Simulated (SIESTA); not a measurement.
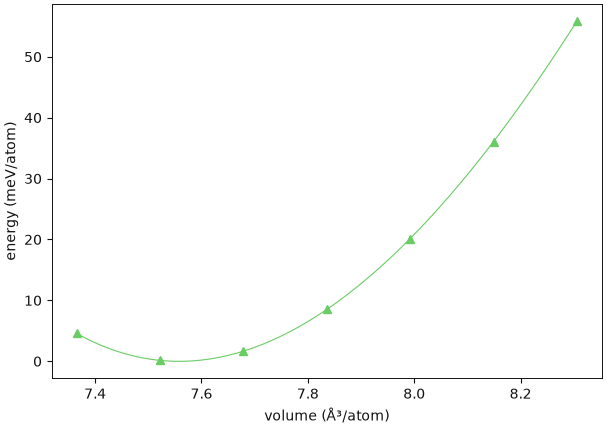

The plot gives the computed energy against volume for CO₂, space group I-42d (No. 122).

Starting cell:
```
CELL_PARAMETERS angstrom
-1.97473 1.97473 3.01406
1.97473 -1.97473 3.01406
1.97473 1.97473 -3.01406
ATOMIC_POSITIONS crystal
O 0.87500 0.95980 0.58480
O 0.37500 0.29020 0.41520
O 0.04020 0.62500 0.91520
O 0.70980 0.12500 0.08480
C 0.00000 0.00000 0.00000
C 0.75000 0.25000 0.50000
```

How it was computed, with SIESTA 5.4.2: DFT in numerical atomic orbitals with pseudopotentials, no spin polarisation; energies at scaled volumes of the given cell, shape and fractions fixed, counted from the fit's minimum, third-order Birch-Murnaghan fit. Level: LDA.

k mesh 7×7×7; occupations Fermi–Dirac; smearing width 0.05 eV; potentials PseudoDojo 0.4 standard, converted to PSML, two zetas on semicore shells; program settings basis DZP, mesh cutoff 800 Ry.

This calculation gives: equilibrium volume 7.56 Å³/atom and bulk modulus 285 GPa.

Now the level changes from LDA to PBEsol. What happens?

The equilibrium volume rises from 7.56 to 7.76 Å³/atom (+2.6 %) and the bulk modulus falls from 285 to 264 GPa (−7.4 %).

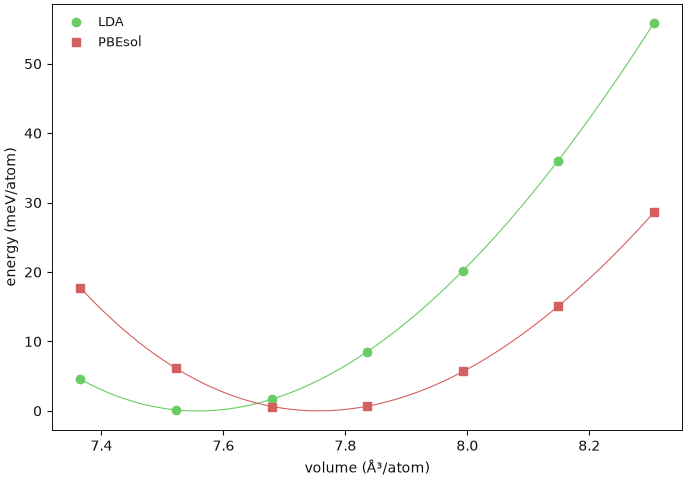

The two results together.

For both, limits of the calculation: mulliken charges of long orbitals; the atomic fractions, and in a volume scan the shape, are frozen while scaling, which makes layered, chain and framework solids too stiff.

V0 and the bulk modulus come from third-order Birch–Murnaghan fits.

Wall-clock times with 6 atoms in the input: PBEsol single point (7 runs), 60 to 80 s each; LDA single point (7 runs), 2.4 to 3.5 min each; PBEsol equation of state, 8.1 min; LDA equation of state, 20 min. They ran on one thread of Arm Neoverse V1 or Intel Xeon at 2.5 GHz (Skylake/Cascade Lake). The times give a sense of scale, and aren't a controlled comparison. The hosts were shared with other jobs, which can slow a run.
